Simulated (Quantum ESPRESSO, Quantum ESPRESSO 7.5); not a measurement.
# Nb: work function by face

Aim: the work function of the low-index faces of Nb, their order, and how far the functional matters.

Calculated with Quantum ESPRESSO 7.5; plane-wave DFT, PBE, PseudoDojo norm-conserving pseudopotentials (geometry by pw.x at PBE, GBRV ultrasoft).

**Measured values to reproduce.**

“Anisotropic work function of elemental crystals” (2019, arxiv:1902.07811) quotes from earlier work for Nb (clean single-crystal faces): work function of (110) (clean (110) face) 4.63 eV; work function of (100) (clean (100) face) 3.97 eV; work function of (111) (clean (111) face) 4.08 eV.

### Step 1. Starting point

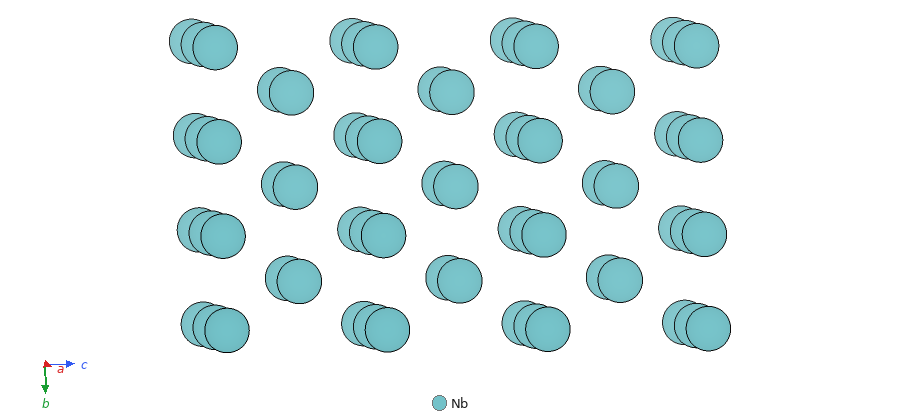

The starting structure, seen from the side, with the c axis across the page (niobium teal). 2×3×1 cells are drawn. Some periodic images of atoms are drawn too.

The cell holds 7 atoms: 7 Nb. Cell: a = 2.858 Å, b = 2.858 Å, c = 30.001 Å, α = 90.0°, β = 90.0°, γ = 70.5°. It derives from Nb. Vacuum lies along c.

### Step 2. Relaxing the ions of (110), PBE

BFGS moves the free atoms until their forces fall under forc_conv_thr; those flagged 0 0 0 are held.

Input file 110.relax.in:

```
&control
  prefix = '110.relax'
  outdir = './out'
  pseudo_dir = './pseudo'
  nstep = 40
  forc_conv_thr = 0.001
  calculation = 'relax'
/
&system
  ibrav = 0
  nat = 7
  ntyp = 1
  ecutwfc = 40
  ecutrho = 200
  occupations = 'smearing'
  smearing = 'mv'
  degauss = 0.02
/
&electrons
  conv_thr = 1e-07
  mixing_beta = 0.4
  electron_maxstep = 120
  mixing_mode = 'local-TF'
/
&ions
/
ATOMIC_SPECIES
  Nb  92.9064  nb_pbe_v1.uspp.F.UPF
CELL_PARAMETERS angstrom
  2.33345237791561 -1.65000000000000 0.00000000000000
  2.33345237791561 1.65000000000000 0.00000000000000
  0.00000000000000 0.00000000000000 30.00071426749364
ATOMIC_POSITIONS crystal
  Nb  0.000000000000 0.000000000000 0.266660317773
  Nb  0.500000000000 0.500000000000 0.344440211849
  Nb  0.000000000000 0.000000000000 0.422220105924 0 0 0
  Nb  0.500000000000 0.500000000000 0.500000000000 0 0 0
  Nb  0.000000000000 0.000000000000 0.577779894076 0 0 0
  Nb  0.500000000000 0.500000000000 0.655559788151
  Nb  0.000000000000 0.000000000000 0.733339682227
K_POINTS automatic
  12 12 1 0 0 0
```

Command:

```
OMP_NUM_THREADS=1 mpirun -n 4 pw.x -nk 4 -in 110.relax.in > 110.relax.out
```

Output:

```text
Program PWSCF v.7.5 starts
[citation notice left out]

     Parallel version (MPI & OpenMP), running on       4 processor cores
     Number of MPI processes:                 4
     Threads/MPI process:                     1

     MPI processes distributed on     1 nodes
[...]
Current dimensions of program PWSCF are:
     Max number of different atomic species (ntypx) = 10
     Max number of k-points (npk) =  40000
     Max angular momentum in pseudopotentials (lmaxx) =  4
     Message from routine setup:
     using ibrav=0 with symmetry is DISCOURAGED, use correct ibrav instead

     K-points division:     npool     =       4
     Subspace diagonalization in iterative solution of the eigenvalue problem:
     a serial algorithm will be used

     G-vector sticks info
     --------------------
     sticks:   dense  smooth     PW     G-vecs:    dense   smooth      PW
     Sum         437     345    117                74367    53325   10047

     Using Slab Decomposition

     bravais-lattice index     =            0
     lattice parameter (alat)  =       5.4006  a.u.
     unit-cell volume          =    1558.9819 (a.u.)^3
     number of atoms/cell      =            7
     number of atomic types    =            1
     number of electrons       =        91.00
     number of Kohn-Sham states=           55
     kinetic-energy cutoff     =      40.0000  Ry
     charge density cutoff     =     200.0000  Ry
     scf convergence threshold =      1.0E-07
     mixing beta               =       0.4000
     number of iterations used =            8  local-TF  mixing
     energy convergence thresh.=      1.0E-04
     force convergence thresh. =      1.0E-03
     Exchange-correlation= SLA  PW   PBE  PBE
                           (   1   4   3   4   0   0   0)
     nstep                     =           40

     celldm(1)=   5.400618  celldm(2)=   0.000000  celldm(3)=   0.000000
     celldm(4)=   0.000000  celldm(5)=   0.000000  celldm(6)=   0.000000

     crystal axes: (cart. coord. in units of alat)
               a(1) = (   0.816497  -0.577350   0.000000 )
               a(2) = (   0.816497   0.577350   0.000000 )
               a(3) = (   0.000000   0.000000  10.497528 )

     reciprocal axes: (cart. coord. in units 2 pi/alat)
               b(1) = (  0.612372 -0.866025  0.000000 )
               b(2) = (  0.612372  0.866025 -0.000000 )
               b(3) = ( -0.000000  0.000000  0.095261 )

     PseudoPot. # 1 for Nb read from file:
     ./pseudo/nb_pbe_v1.uspp.F.UPF
     Pseudo is Ultrasoft + core correction, Zval = 13.0
     Generated by new atomic code, or converted to UPF format
     Using radial grid of  887 points,  6 beta functions with:
                l(1) =   0
                l(2) =   0
                l(3) =   1
                l(4) =   1
                l(5) =   2
                l(6) =   2
     Q(r) pseudized with  6 coefficients,  rinner =    1.000   1.000   1.000
                                                       1.000   1.000

     atomic species   valence    mass     pseudopotential
     Nb               13.00    92.90640     Nb( 1.00)

      8 Sym. Ops., with inversion, found

   Cartesian axes

     site n.     atom                  positions (alat units)
         1        Nb     tau(   1) = (   0.0000000   0.0000000   2.7992740  )
         2        Nb     tau(   2) = (   0.8164966   0.0000000   3.6157706  )
         3        Nb     tau(   3) = (   0.0000000   0.0000000   4.4322672  )
         4        Nb     tau(   4) = (   0.8164966   0.0000000   5.2487638  )
         5        Nb     tau(   5) = (   0.0000000   0.0000000   6.0652604  )
         6        Nb     tau(   6) = (   0.8164966   0.0000000   6.8817569  )
         7        Nb     tau(   7) = (   0.0000000   0.0000000   7.6982535  )

     number of k points=    43  Marzari-Vanderbilt smearing, width (Ry)=  0.0200
                       cart. coord. in units 2pi/alat
        k(    1) = (   0.0000000   0.0000000   0.0000000), wk =   0.0138889
        k(    2) = (   0.0510310   0.0721688   0.0000000), wk =   0.0555556
        k(    3) = (   0.1020621   0.1443376   0.0000000), wk =   0.0555556
        k(    4) = (   0.1530931   0.2165064   0.0000000), wk =   0.0555556
        k(    5) = (   0.2041241   0.2886751   0.0000000), wk =   0.0555556
        k(    6) = (   0.2551552   0.3608439   0.0000000), wk =   0.0555556
        k(    7) = (  -0.3061862  -0.4330127   0.0000000), wk =   0.0277778
        k(    8) = (   0.1020621  -0.0000000   0.0000000), wk =   0.0277778
        k(    9) = (   0.1530931   0.0721688   0.0000000), wk =   0.0555556
        k(   10) = (   0.2041241   0.1443376   0.0000000), wk =   0.0555556
[...]
k(   43) = (  -0.6123724   0.0000000   0.0000000), wk =   0.0138889

     Dense  grid:    74367 G-vectors     FFT dimensions: (  25,  25, 256)

     Smooth grid:    53325 G-vectors     FFT dimensions: (  24,  24, 240)

     Estimated max dynamical RAM per process >     181.51 MB

     Estimated total dynamical RAM >     671.56 MB

     Check: negative core charge=   -0.000001

     Initial potential from superposition of free atoms

     starting charge      90.9809, renormalised to      91.0000

     negative rho (up, down):  3.106E-03 0.000E+00
     Starting wfcs are   91 randomized atomic wfcs

     total cpu time spent up to now is        3.8 secs

     per-process dynamical memory:   116.8 Mb

     Self-consistent Calculation

     iteration #  1     ecut=    40.00 Ry     beta= 0.40
     Davidson diagonalization with overlap
     ethr =  1.00E-02,  avg # of iterations =  2.0

     negative rho (up, down):  9.621E-04 0.000E+00

     total cpu time spent up to now is       10.3 secs

     total energy              =    -825.43867538 Ry
     estimated scf accuracy    <      11.15993961 Ry

     iteration #  2     ecut=    40.00 Ry     beta= 0.40
[...]
negative rho (up, down):  2.667E-04 0.000E+00

[...]
total energy              =    -825.37349707 Ry
     estimated scf accuracy    <       1.64396499 Ry

     iteration #  3     ecut=    40.00 Ry     beta= 0.40
[...]
negative rho (up, down):  6.454E-05 0.000E+00

[...]
total energy              =    -825.35952617 Ry
     estimated scf accuracy    <       0.17563091 Ry

     iteration #  4     ecut=    40.00 Ry     beta= 0.40
[...]
negative rho (up, down):  3.244E-05 0.000E+00

[...]
total energy              =    -825.37528343 Ry
[...]
Nb               0.5000000000        0.5000000000        0.5000000000    0   0   0
Nb               0.0000000000        0.0000000000        0.5777798941    0   0   0
Nb               0.5000000000        0.5000000000        0.6561107535
Nb               0.0000000000        0.0000000000        0.7328330750

[...]
NEW-OLD atomic charge density approx. for the potential

     Check: negative core charge=   -0.000001

     negative rho (up, down):  3.175E-03 0.000E+00

     total cpu time spent up to now is      158.7 secs

     per-process dynamical memory:   150.7 Mb

     Self-consistent Calculation

     iteration #  1     ecut=    40.00 Ry     beta= 0.40
     Davidson diagonalization with overlap
     ethr =  1.00E-06,  avg # of iterations =  5.4

     negative rho (up, down):  3.156E-03 0.000E+00

     total cpu time spent up to now is      171.4 secs

     total energy              =    -825.38064959 Ry
     estimated scf accuracy    <       0.00081037 Ry

[...]
iteration # 10     ecut=    40.00 Ry     beta= 0.40
[...]
negative rho (up, down):  3.175E-03 0.000E+00

[...]
End of self-consistent calculation

[...]
the Fermi energy is     7.8804 ev

!    total energy              =    -825.38162543 Ry
     estimated scf accuracy    <          2.8E-10 Ry
     smearing contrib. (-TS)   =       0.00371198 Ry
     internal energy E=F+TS    =    -825.38533741 Ry

     The total energy is F=E-TS. E is the sum of the following terms:
     one-electron contribution =   -7680.17290063 Ry
     hartree contribution      =    3854.96275222 Ry
     xc contribution           =    -128.91345983 Ry
     ewald contribution        =    3128.73827082 Ry

     convergence has been achieved in   8 iterations

     negative rho (up, down):  3.350E-03 0.000E+00

     Forces acting on atoms (cartesian axes, Ry/au):

     atom    1 type  1   force =     0.00000000    0.00000000    0.00153607
     atom    2 type  1   force =     0.00000000    0.00000000    0.00088929
     atom    3 type  1   force =     0.00000000    0.00000000   -0.00229803
     atom    4 type  1   force =     0.00000000    0.00000000    0.00000000
     atom    5 type  1   force =     0.00000000    0.00000000    0.00229803
     atom    6 type  1   force =     0.00000000    0.00000000   -0.00088929
     atom    7 type  1   force =     0.00000000    0.00000000   -0.00153607

     Total force =     0.002510     Total SCF correction =     0.000045
     Energy error            =      2.4E-05 Ry
     Gradient error          =      1.5E-03 Ry/Bohr

     number of scf cycles    =   8
     number of bfgs steps    =   7

     energy             old  =    -825.3816018933 Ry
     energy             new  =    -825.3816254323 Ry

     CASE: energy            _new < energy            _old

     new trust radius        =       0.0073195988 bohr
     new conv_thr            =       0.0000000010 Ry

ATOMIC_POSITIONS (crystal)
Nb               0.0000000000        0.0000000000        0.2683371451
Nb               0.5000000000        0.5000000000        0.3433417386
Nb               0.0000000000        0.0000000000        0.4222201059    0   0   0
Nb               0.5000000000        0.5000000000        0.5000000000    0   0   0
Nb               0.0000000000        0.0000000000        0.5777798941    0   0   0
Nb               0.5000000000        0.5000000000        0.6566582614
Nb               0.0000000000        0.0000000000        0.7316628549

[...]
NEW-OLD atomic charge density approx. for the potential

     Check: negative core charge=   -0.000001

     negative rho (up, down):  3.385E-03 0.000E+00

     total cpu time spent up to now is      572.7 secs

     per-process dynamical memory:   142.8 Mb

     Self-consistent Calculation

     iteration #  1     ecut=    40.00 Ry     beta= 0.40
     Davidson diagonalization with overlap
     ethr =  1.00E-06,  avg # of iterations =  4.1

     negative rho (up, down):  3.381E-03 0.000E+00

     total cpu time spent up to now is      582.9 secs

     total energy              =    -825.38165002 Ry
     estimated scf accuracy    <       0.00026143 Ry

[...]
iteration #  8     ecut=    40.00 Ry     beta= 0.40
[...]
negative rho (up, down):  3.385E-03 0.000E+00

[...]
End of self-consistent calculation

          k = 0.0000 0.0000 0.0000 (  6733 PWs)   bands (ev):

   -46.7267 -46.7267 -46.4664 -46.4377 -46.3733 -46.3279 -46.2490 -23.2139
   -23.1789 -22.9318 -22.6390 -22.3810 -22.3803 -22.3240 -22.1650 -22.1099
   -22.1098 -22.0912 -22.0856 -21.9772 -21.9048 -21.8762 -21.8539 -21.8539
   -21.8110 -21.8011 -21.8004 -21.7644   2.1216   2.5461   3.1837   3.8280
     4.1207   4.2237   4.2474   6.2260   6.3123   6.5938   7.0293   7.4347
     7.4811   7.4867   7.8438   7.9613   7.9941   8.1310   8.1780   8.3685
     8.5214   8.7155   9.2565   9.4217   9.8516  10.4554  10.5497

          k = 0.0510 0.0722 0.0000 (  6729 PWs)   bands (ev):

   -46.7172 -46.7172 -46.4554 -46.4285 -46.3659 -46.3218 -46.2441 -23.1909
   -23.1617 -22.9242 -22.6587 -22.4487 -22.4120 -22.3190 -22.1972 -22.1472
   -22.1465 -22.1128 -22.0972 -21.9884 -21.9625 -21.8882 -21.8850 -21.8594
   -21.8580 -21.8322 -21.8259 -21.7898   2.3319   2.7475   3.3780   4.0262
     4.3263   4.4294   4.4520   6.2782   6.3563   6.6237   7.0449   7.3251
     7.3643   7.5038   7.7593   7.7928   7.9453   8.0350   8.2203   8.2956
     8.4310   8.8775   8.9132   9.3571   9.6303  10.2983  10.3932

          k = 0.1021 0.1443 0.0000 (  6688 PWs)   bands (ev):

   -46.6912 -46.6912 -46.4248 -46.4031 -46.3453 -46.3056 -46.2311 -23.1299
   -23.1168 -22.9083 -22.7305 -22.6031 -22.5272 -22.3915 -22.3091 -22.2354
   -22.2144 -22.1813 -22.1566 -22.1003 -22.0570 -21.9669 -21.9377 -21.9217
   -21.9016 -21.8819 -21.8420 -21.8038   2.9116   3.2838   3.8655   4.4928
     4.8427   4.9506   4.9637   6.3887   6.4276   6.6274   7.0223   7.1098
     7.1137   7.3517   7.5122   7.5376   7.6767   7.7643   7.8871   8.1733
     8.4684   8.7749   8.7794   9.4103  10.0220  10.2456  10.3529

          k = 0.1531 0.2165 0.0000 (  6671 PWs)   bands (ev):

   -46.6553 -46.6553 -46.3814 -46.3673 -46.3167 -46.2843 -46.2151 -23.0725
   -23.0692 -22.9139 -22.8762 -22.7907 -22.7065 -22.5761 -22.4846 -22.4060
   -22.3588 -22.2427 -22.2324 -22.2123 -22.1128 -22.0462 -21.9923 -21.9460
   -21.9355 -21.8979 -21.8387 -21.8108   3.7060   3.9377   4.3384   4.7991
     5.1745   5.3945   5.4826   6.4536   6.5126   6.5458   6.7715   6.9932
     7.1732   7.2862   7.3323   7.3951   7.5327   7.5897   7.6545   7.6691
     7.6921   9.4970   9.5115  10.2336  10.2897  10.4777  10.4810

          k = 0.2041 0.2887 0.0000 (  6663 PWs)   bands (ev):

   -46.6189 -46.6189 -46.3354 -46.3294 -46.2867 -46.2647 -46.2026 -23.1173
   -23.1172 -23.0385 -23.0364 -22.8694 -22.8652 -22.7231 -22.6916 -22.5788
   -22.4330 -22.3254 -22.2909 -22.2289 -22.1410 -22.1017 -22.0724 -21.9525
   -21.9353 -21.8995 -21.8378 -21.8171   4.3510   4.4100   4.4852   4.7194
     5.0117   5.3185   5.5980   6.4208   6.4573   6.5213   6.6663   6.6814
     6.8328   7.0080   7.2183   7.4610   7.6398   7.8696   8.1735   8.2344
     8.4191  10.3141  10.3253  10.3375  10.5259  10.8155  10.9329

          k = 0.2552 0.3608 0.0000 (  6657 PWs)   bands (ev):

   -46.5921 -46.5921 -46.3000 -46.2993 -46.2614 -46.2528 -46.1981 -23.2515
   -23.2489 -23.1448 -23.1343 -23.0124 -22.9683 -22.8802 -22.6550 -22.6028
   -22.4305 -22.3743 -22.3309 -22.2438 -22.1857 -22.1386 -22.1368 -21.9455
   -21.9267 -21.9054 -21.8394 -21.8210   4.3314   4.3456   4.6066   4.6539
     5.0010   5.1294   5.4684   6.2879   6.3184   6.3640   6.4280   6.5438
     6.5583   6.6108   7.4427   7.8109   8.0524   8.5015   8.9728   9.1588
     9.5318  10.4994  10.6483  10.8545  10.9202  10.9510  11.0851

[...]
-22.1859 -22.1491 -22.1141 -22.0027 -
[key lines of the parts left out:]
total energy              =    -825.38165595 Ry
```

The job ended after 13 min (4 MPI ranks of Arm Neoverse V2, shared host; peak memory 0.83 GiB).

Step by step:

```csv
step,energy less that of the first step (eV),largest force (eV/Å)
1,0.0000,0.3824
2,-0.0099,0.3115
3,-0.0190,0.2399
4,-0.0282,0.1457
5,-0.0315,0.0534
6,-0.0317,0.0419
7,-0.0319,0.0395
8,-0.0322,0.0395
9,-0.0326,0.0356
10,-0.0330,0.0264
11,-0.0333,0.0077
```

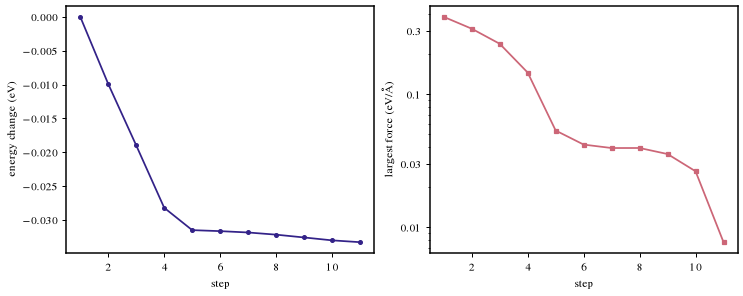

Energy and largest force along the relaxation.

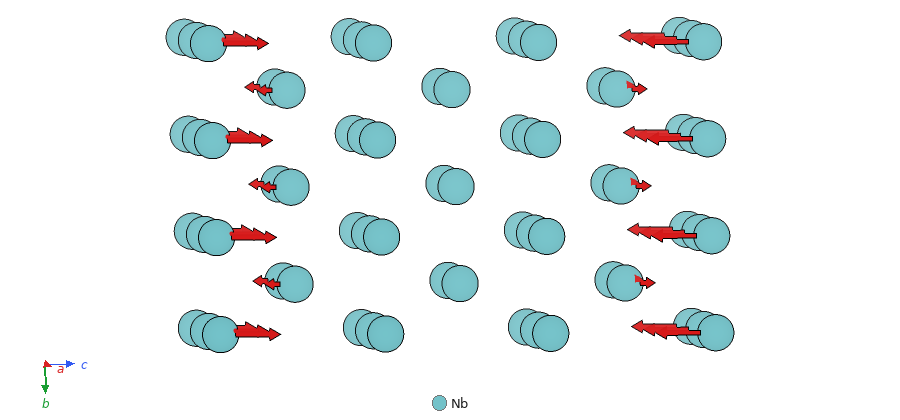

Displacements in the relaxation, exaggerated; the longest in the cell stands for 0.06 Å. 2×3×1 cells are drawn. Some periodic images of atoms are drawn too.

The atoms that moved most (Å):

```csv
atom,dx,dy,dz,length
Nb7,0.000,0.000,-0.065,0.065
Nb1,0.000,0.000,0.065,0.065
Nb6,0.000,0.000,0.023,0.023
Nb2,0.000,0.000,-0.023,0.023
```

The relaxation lowers the energy by 5 meV an atom. On the free atoms the largest force ends at 0.008 eV/Å.

Read from the output:

| Item | Value |
| --- | --- |
| free energy | -11229.8902 eV |
| Fermi energy | 7.877 eV |

(Continued in part 2 of 6.)

[Logs are printed without paths, hosts, clocks, repeated set-up lines and the standing remarks that a program may print on its own settings, such as how far it seeks lower states.]

[Hosts, paths, dates, database ids (printed as entryN), source tags and the programs' standing remarks are cut or masked in the printed files.]

[Maps of the electrostatic potential energy from the unnamed code leave out the sawtooth potential of an applied field or a dipole correction, so their vacuum need not be flat; planar profiles and work functions include it.]
